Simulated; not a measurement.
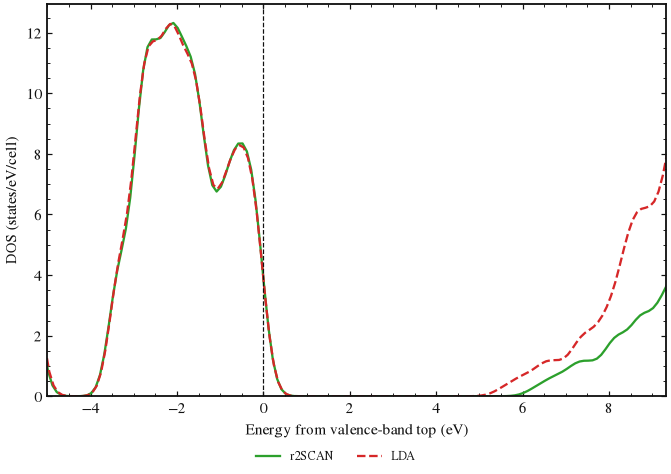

Total densities of states of SiO2, space group I4/mmm, 12 atoms in the primitive cell (a = 8.944 Å, c = 5.224 Å (tetragonal axes)), by two methods on the same cell. The DOS curves are built from the levels of the k mesh with Gaussians 0.55 eV wide, which also blur the band edges; ripples of that width can come from the mesh. Each is counted from its own valence-band top.

### What changes from one method to the other?

r2SCAN gives a gap of 6.08 eV and LDA gives a gap of 5.33 eV.

Settings. r2SCAN: built-in PAW, no spin polarisation, no spin-orbit coupling, 6×6×6 k mesh, 500 eV cutoff, Fermi-Dirac smearing of 0.05 eV. LDA: built-in PAW, no spin polarisation, no spin-orbit coupling, 6×6×6 k mesh, 420 eV cutoff, Fermi-Dirac smearing of 0.05 eV.

Gaps are the smallest over all k points computed. The PAW data sets were made with another functional. LDA, GGA and most meta-GGA functionals understate gaps. The usual form of SiO2 is α-quartz.

Wall times with 12 atoms in the input: LDA band structure, 32 s; r2SCAN band structure, 71 s. They ran on 4 threads of Intel Xeon at 2.5 GHz (Skylake/Cascade Lake). This isn't a like-for-like benchmark. The hosts were shared, and the program was a development build.
